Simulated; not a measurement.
The input:

```yaml
crystal:
  lattice:
    - [0.0, 2.78915, 6.14825]
    - [2.75875, 0.0, 6.14825]
    - [2.75875, 2.78915, 0.0]
  atoms:
    - { symbol: Sr, position: [0.0, 0.0, 0.0] }
    - { symbol: As, position: [0.6388, 0.6388, 0.3612] }
    - { symbol: As, position: [0.3612, 0.3612, 0.6388] }
    - { symbol: Fe, position: [0.25, 0.25, 0.25], spin: 3.0 }
    - { symbol: Fe, position: [0.75, 0.75, 0.75], spin: 3.0 }
hamiltonian:
  xc: revpbe
  pseudopotentials: { kind: paw }
magnetization:
  spin_polarized: true
kpoints:
  mp_grid: { grid: [7, 7, 7] }
  band_path:
    path:
      - [[0.0, 0.0, 0.0], [0.5, 0.0, 0.5], [0.5, 0.0557540153, 0.5557540153], [0.0459093484, 0.5, 0.5459093484], [0.0, 0.5, 0.5], [0.0, 0.0, 0.0], [0.5, 0.5, 0.0], [0.9540906516, 0.5, 0.4540906516], [0.7769201093, 0.2769201093, 0.5], [0.5, 0.0557540153, 0.5557540153]]
      - [[0.5, 0.9442459847, 0.4442459847], [0.5, 0.5, 0.0]]
      - [[0.0, 0.5, 0.5], [0.2230798907, 0.7230798907, 0.5]]
      - [[0.7769201093, 0.2769201093, 0.5], [0.5, 0.0, 0.5]]
      - [[0.5, 0.5, 0.5], [0.0, 0.0, 0.0]]
    npoints: 14
scf:
  occupations: { method: fermi_dirac, width: 0.05 }
  n_extra_bands: 12
output:
  forces: true
  stress: true
  eigenvalues: true
  fatbands: true
  write_density: true
  write_potential: true
  elf: true
  volumetric_format: npy
```

System: SrFe2As2, space group Fmmm (No. 69), 5 atoms in the primitive cell.

Method: revPBE, built-in PAW, collinear spin, no spin-orbit coupling, 7×7×7 k mesh, 420 eV cutoff, Fermi-Dirac smearing of 0.05 eV.

What will the band structure look like? The path is Γ–Y–C–D–X–Γ–Z–D1–H–C|C1–Z|X–H1|H–Y|L–Γ.

A metal: bands cross the Fermi level along this path. The last band that the electron count would fill rises to 0.15 eV above the Fermi level between Z and D1, leaving holes there, and the next band dips to 0.18 eV below it between H and C, holding electrons: an overlap of 0.33 eV.

The run ends antiferromagnetic, with site moments up to 1.83 μB. Spin-orbit coupling is left out, which matters for As. The magnetic state is the one that this start led to; another may lie lower. The PAW data sets were made with another functional. In reduced coordinates of the cell that was run, Y is (0.5, 0, 0.5), C is (0.5, 0.056, 0.556), D is (0.046, 0.5, 0.546), X is (0, 0.5, 0.5), Z is (0.5, 0.5, 0), D1 is (0.954, 0.5, 0.454), H is (0.777, 0.277, 0.5), C1 is (0.5, 0.944, 0.444), H1 is (0.223, 0.723, 0.5) and L is (0.5, 0.5, 0.5).

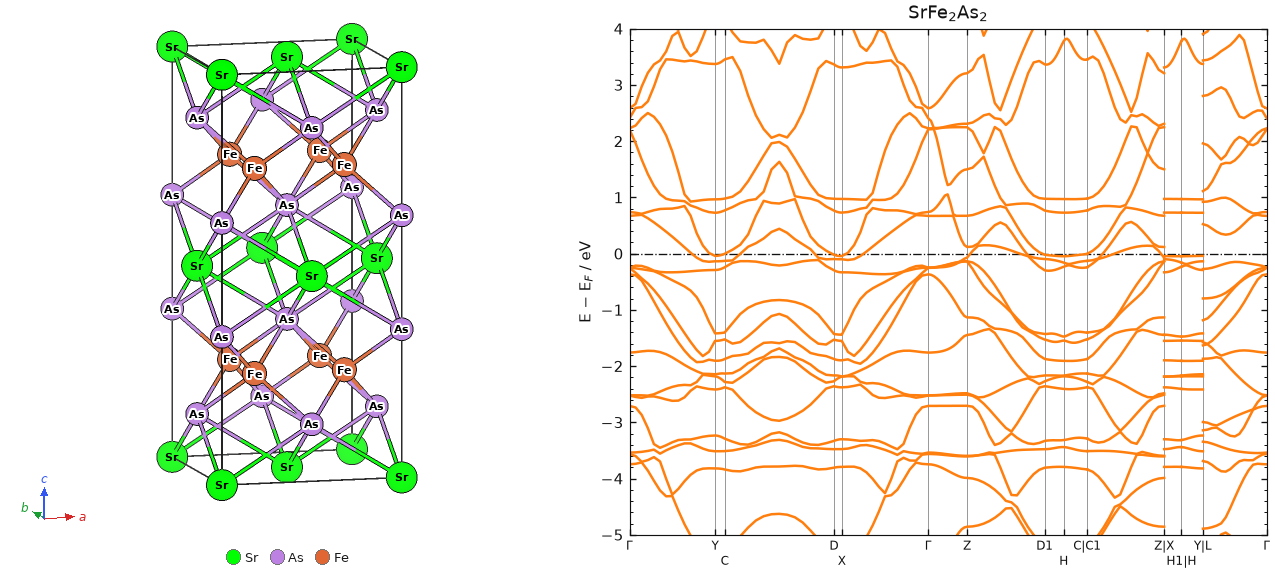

Band structure, beside the structure. Energies are counted from the Fermi level.

The revPBE band structure behind this (5 atoms in its input) took 3.6 min (wall time) on 2 threads of Intel Xeon Platinum 8488C (Sapphire Rapids), with a peak memory of 2 GiB. The command was `dft run input.yaml --threads 2 --pin off --max-ram 5632MiB --backend cpu --events-out ev --progress --plain --runs-dir out`. The host was shared, so the time is rough. The program was a development build.
